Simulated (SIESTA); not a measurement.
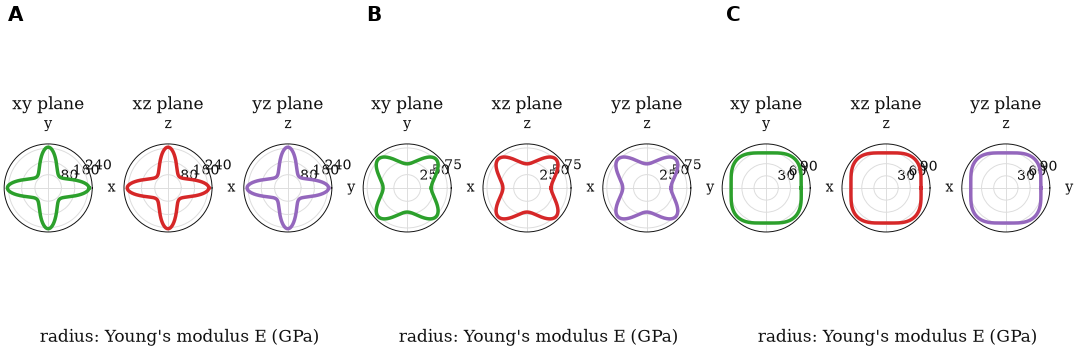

Each panel shows the Young's modulus as a function of direction in the xy, xz and yz planes for one of these solids: Ge, Fd-3m (No. 227), 23.7 Å³/atom; ScS, Fm-3m (No. 225), 17.2 Å³/atom; ZnS, F-43m (No. 216), 19.7 Å³/atom.

Method: DFT in numerical atomic orbitals with pseudopotentials, no spin polarisation; elastic constants in Voigt order on the axes of the given cell (SIESTA 5.4.2). Level: PBEsol.

### Match the panels to the solids.

A is ScS (E along x, y, z: 246, 246, 246 GPa); B is ZnS (E along x, y, z: 45.2, 45.2, 45.2 GPa); C is Ge (E along x, y, z: 86.5, 86.5, 86.5 GPa).

For ScS, limits of the calculation: short basis over semicore shells.

For ZnS, limits of the calculation: short basis over semicore shells; valence orbitals made in semicore potential.

Cost: 3 timed runs behind this (PBEsol elastic-constant; inputs of 2 atoms) took 5.8 to 27 min of wall time each, on one thread of Arm Neoverse V1 or Arm Neoverse V2. The hosts were shared, so the times are rough.
